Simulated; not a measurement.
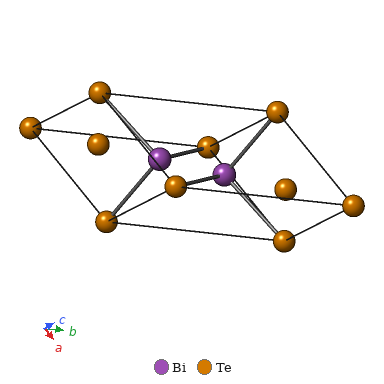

System: a slab cut from Bi₂Te₃ (slab content Bi₆Te₉), space group R-3m (No. 166). The picture shows the bulk cell.

The given structure:
```
CELL_PARAMETERS angstrom
2.19042 1.26464 10.10777
-2.19042 1.26464 10.10777
0.00000 -2.52928 10.10777
ATOMIC_POSITIONS crystal
Bi 0.39983 0.39983 0.39983
Bi 0.60017 0.60017 0.60017
Te 0.00000 0.00000 0.00000
Te 0.21001 0.21001 0.21001
Te 0.78999 0.78999 0.78999
```

Method: spacing and rumpling of the atomic planes of a slab cut from the relaxed bulk cell along the Miller plane (conventional indices), bottom to top, after all atoms relax, plane waves with PAW datasets, Γ-centred k mesh. Level: PBEsol, no spin polarisation.

```tsv
setting	value
space group in which the indices count	166
Miller index h	1
Miller index k	0
Miller index l	1
top plane	Bi
bottom plane	Bi
planes	15
surface cell	(1, 1)
slab thickness as cut	10.54 Å
vacuum	15 Å
surface area	44.63 Å²
surface a	4.381 Å
surface b	10.42 Å
surface angle	102.1 °
slab atoms	15
wave cutoff	420 eV
k mesh	8×4×1
occupations	Gaussian
smearing width	0.05 eV
boundary	dipole corrected
```

What does the calculation give for the spacing change of each pair of planes? The cases: 1–2; 2–3; 3–4; 4–5; 5–6; 6–7; 7–8; 8–9; 9–10; 10–11; 11–12; 12–13; 13–14; 14–15.

The least value, −0.248 Å, is that of 2–3 and 13–14, and the largest, 0.166 Å, that of 5–6 and 10–11. In rising order: 2–3 (−0.248), 13–14 (−0.248), 1–2 (−0.229), 14–15 (−0.229), 4–5 (−0.144), 11–12 (−0.144), 7–8 (−0.082), 8–9 (−0.082), 6–7 (0.022), 9–10 (0.022), 3–4 (0.135), 12–13 (0.135), 5–6 (0.166), 10–11 (0.166), in Å. The spacing to next, in Å, is 0.485 for 1–2, 0.542 for 2–3, 0.926 for 3–4, 0.570 for 4–5, 0.921 for 5–6, 0.737 for 6–7, 0.709 for 7–8, 0.709 for 8–9, 0.737 for 9–10, 0.921 for 10–11, 0.570 for 11–12, 0.926 for 12–13, 0.542 for 13–14 and 0.485 for 14–15. The content of the two planes is Bi and Te for 1–2, Te and Te for 2–3, Te and Te for 3–4, Te and Bi for 4–5, Bi and Bi for 5–6, Bi and Te for 6–7, Te and Te for 7–8, Te and Te for 8–9, Te and Bi for 9–10, Bi and Bi for 10–11, Bi and Te for 11–12, Te and Te for 12–13, Te and Te for 13–14 and Te and Bi for 14–15.

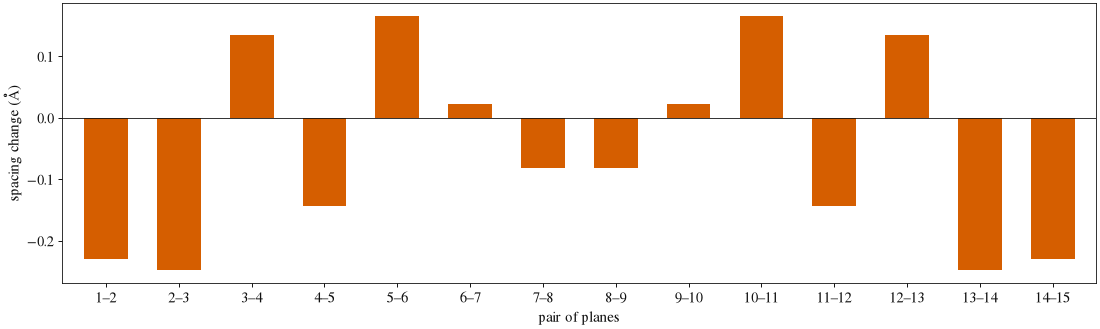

Keep in mind: a crossing between the sampled k points may be missed; k mesh lowers the symmetry; the slab's middle relaxes too; xc potential rough in thin density.

Wall time of the runs, where recorded: PBEsol single point (15 atoms), 5 min on 2 threads of Arm Neoverse V1; PBEsol cell relaxation (5 atoms), 5.8 min on one thread of AMD EPYC 7R43 (Zen 3); PBEsol relaxation (15 atoms), 26 min on 2 threads of Arm Neoverse V1. Launch command of the longest: `dft run input.yaml --threads 2 --pin off --max-ram 5120MiB --backend cpu --events-out ev --progress --plain --runs-dir out`. The times give a sense of scale, and aren't a controlled comparison. The hosts were shared with other jobs. The program was a development build.
